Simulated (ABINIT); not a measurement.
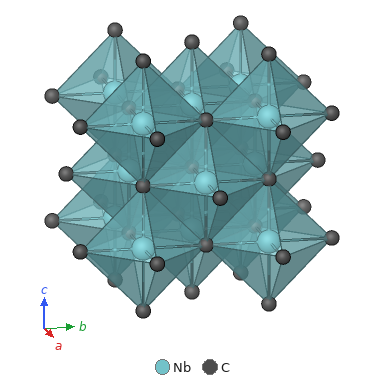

System: NbC, space group Fm-3m (No. 225). The picture shows the conventional cell.

Structure:
```yaml
crystal:
  lattice:
    - [0.00000, 2.23455, 2.23455]
    - [2.23455, 0.00000, 2.23455]
    - [2.23455, 2.23455, 0.00000]
  atoms:
    - { symbol: Nb, position: [0.00000, 0.00000, 0.00000] }
    - { symbol: C, position: [0.50000, 0.50000, 0.50000] }
```

Calculation (ABINIT 10.8.3): plane-wave DFT, no spin polarisation; energies at scaled volumes of the given cell, shape and fractions fixed, counted from the fit's minimum, third-order Birch-Murnaghan fit. Level: LDA.

```tsv
setting	value
k mesh	10×10×10
occupations	Fermi–Dirac
smearing width	0.05 eV
potentials	HGH LDA
wave cutoff	1088 eV
```

Describe the result: the energy against volume. The volume takes the values 10.49, 10.71, 10.93, 11.16, 11.38, 11.60, 11.83 Å³/atom.

A third-order Birch–Murnaghan fit gives V0 = 10.88 Å³/atom, B0 = 306 GPa and B′ = 3.8. The energy is 13.99 meV/atom at volume 10.49 Å³/atom and 69.32 meV/atom at 11.83 Å³/atom; the lowest computed point is at volume 10.93 Å³/atom (0.25 meV/atom).

| volume (Å³/atom) | energy (meV/atom) |
| --- | --- |
| 10.49 | 13.99 |
| 10.71 | 2.48 |
| 10.93 | 0.25 |
| 11.16 | 6.70 |
| 11.38 | 20.74 |
| 11.60 | 41.90 |
| 11.83 | 69.32 |

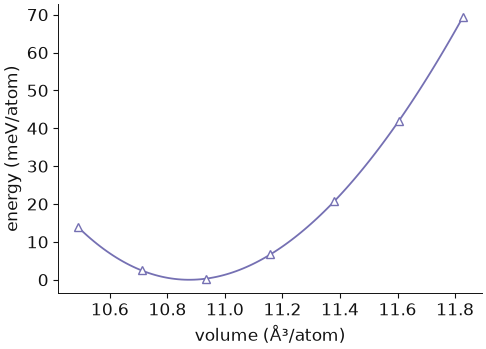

Keep in mind: pressures at fixed basis lie under the slope of the energies; the cutoff is too low for a sound stress, which is left out.

Cost: the LDA equation of state behind this (2 atoms in its input) needed 88 s (wall time) on one thread of Arm Neoverse V2. Command: `abinit run.abi > log 2>&1`. The host was shared, so the time is rough.
